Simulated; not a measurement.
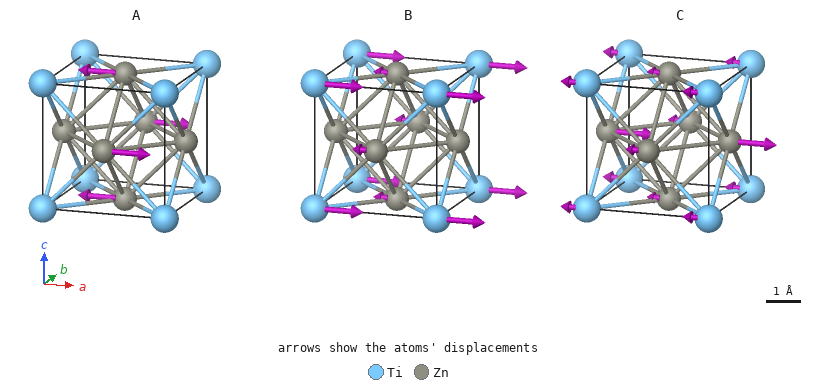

Modes of a crystal of TiZn3, space group Pm-3m (No. 221), at the zone centre (one member of each degenerate set). Displacements are drawn as purple arrows; their common scale and sign are arbitrary. A ball-and-stick model of the cell of the calculation, seen slightly off an axis.

These are results of an electronic-structure code, DFT LDA, scalar-relativistic, plane waves, PAW, not measurements.

The frequencies depend somewhat on the k-mesh and the smearing.

Which are infrared-active and which Raman-active?

A is T₂u, silent by symmetry (neither infrared- nor Raman-active) (148 cm⁻¹). B is T₁u, infrared-active by symmetry (273 cm⁻¹). C is T₁u, infrared-active by symmetry (155 cm⁻¹). The crystal has a centre of inversion, so no mode is both. In a metal the free carriers screen the infrared response.

A run of the LDA phonon calculation behind this needed 4.8 min of wall time on one thread of Arm Neoverse V1, with a peak memory of 2.1 GiB. The host was shared with other jobs. The program was a development build.
